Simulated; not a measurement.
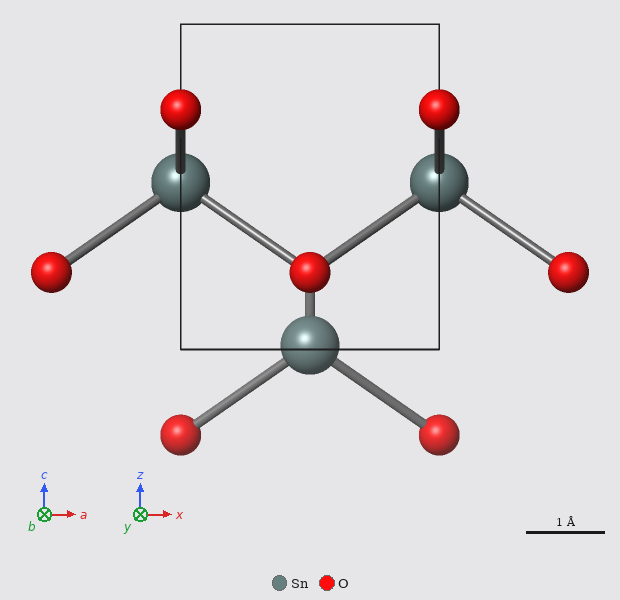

A scan of solid SnO (Pmn2_1): the cell is strained along x alone, with the atoms kept at their fractional coordinates. x, y and z are the Cartesian axes of the input. The picture shows the reference cell. A ball-and-stick model of the cell of the calculation, seen along the b axis.

All numbers below come from an electronic-structure code, DFT PBEsol, scalar-relativistic, plane waves, PAW. Settings: plane-wave cutoff 420 eV; k-point mesh 8 × 6 × 6; occupations gaussian; smearing width 0.05 eV; no spin polarisation. Energies (free energies at the smearing named) are counted from the cell as listed in its source, which wasn't relaxed.

```
Sn O
1.0
     3.35500    0.00000    0.00000
     0.00000    5.67410    0.00000
     0.00000    0.00000    4.22197
Sn O
2 2
Cartesian
  0.0000 1.3159 2.1665
  1.6775 4.3582 0.0555
  0.0000 5.0570 3.1110
  1.6775 0.6171 1.0000
```

Predict the energy profile (the strain: −0.1000, −0.0750, −0.0500, −0.0250, 0.0000, 0.0250, 0.0500, 0.0750, 0.0875, 0.1000).

Answer.
```csv
strain,energy change (meV/atom)
−0.1000,73.0
−0.0750,27.0
−0.0500,2.1
−0.0250,−5.8
0.0000,0.0
0.0250,16.8
0.0500,42.3
0.0750,74.7
0.0875,93.0
0.1000,112.6
```

The lowest computed point lies at the strain −0.025 (−5.8 meV/atom). The end points stand at 73.0 meV/atom (−0.10) and 112.6 meV/atom (0.10). The unrelaxed reference is under a pressure of −3.1 GPa, which tilts the curve. The distortion keeps the space group Pmn2_1. At the strain −0.10 the cell of the drawing goes a 3.355 → 3.020 Å.

Limits of the set-up: without a dispersion correction the spacing of layers or molecules that only dispersion holds together is unreliable.

Cost: 10 of the runs behind this (PBEsol single point; inputs of 4 atoms) took 5.1 to 9.1 s of wall time each (median 7.3 s), on 1 to 2 threads of Arm Neoverse V2 or Intel Xeon Platinum 8488C (Sapphire Rapids). Launch command of the longest: `dft run input.yaml --threads 1 --pin off --max-ram 2560MiB --backend cpu --events-out ev --progress --plain --runs-dir out`. The hosts were shared, so the times are rough. The program was a development build.
